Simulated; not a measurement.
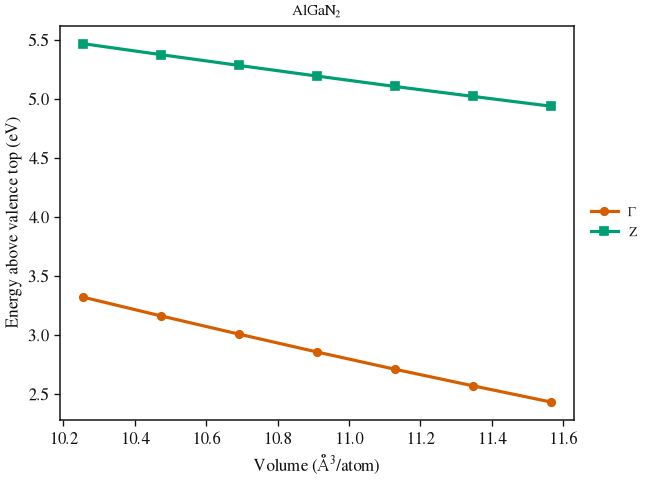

Lowest conduction level at each named k point, counted from the valence-band top at Γ.

System: AlGaN₂, space group P-4m2, 4 atoms in the cell. The cell is scaled at fixed shape and fractional positions. At 10.91 Å³/atom, a = 3.141 Å, c = 4.424 Å (tetragonal axes). Method: LDA, built-in PAW, no spin polarisation, no spin-orbit coupling, 9×9×6 k mesh, 420 eV cutoff, Fermi-Dirac smearing of 0.05 eV.

Q: How does each level move from 10.26 Å³/atom to 11.57 Å³/atom?

A: Γ falls by 0.89 eV and Z falls by 0.53 eV.

Q: What are the deformation potentials dE/d ln V?

A: Straight lines against ln V have slopes of −7.4 eV at Γ and −4.4 eV at Z.

Q: Which of these conduction levels is lowest, and does that change?

A: The lowest is the one at Γ, over the whole range, so among these points the gap stays direct.

The values:
| volume | Γ (eV) | Z (eV) |
| --- | --- | --- |
| 10.26 Å³/atom | 3.32 | 5.47 |
| 10.47 Å³/atom | 3.16 | 5.37 |
| 10.69 Å³/atom | 3.01 | 5.28 |
| 10.91 Å³/atom | 2.86 | 5.19 |
| 11.13 Å³/atom | 2.71 | 5.11 |
| 11.35 Å³/atom | 2.57 | 5.02 |
| 11.57 Å³/atom | 2.43 | 4.94 |

The PAW data sets were made with another functional. LDA, GGA and most meta-GGA functionals understate gaps. The cell comes from a database of computed structures, and whether it is the stable form of this composition wasn't checked.

Wall time of the runs with 4 atoms in the input: LDA single point (6 runs), 2.7 to 3.8 s each; LDA band structure, 9.8 s. They ran on 2 threads of Arm Neoverse V1. Launch command: `dft run input.yaml --threads 2 --pin off --max-ram 5632MiB --backend cpu --events-out ev --progress --plain --runs-dir out`. This isn't a like-for-like benchmark. The hosts were shared, and the program was a development build.
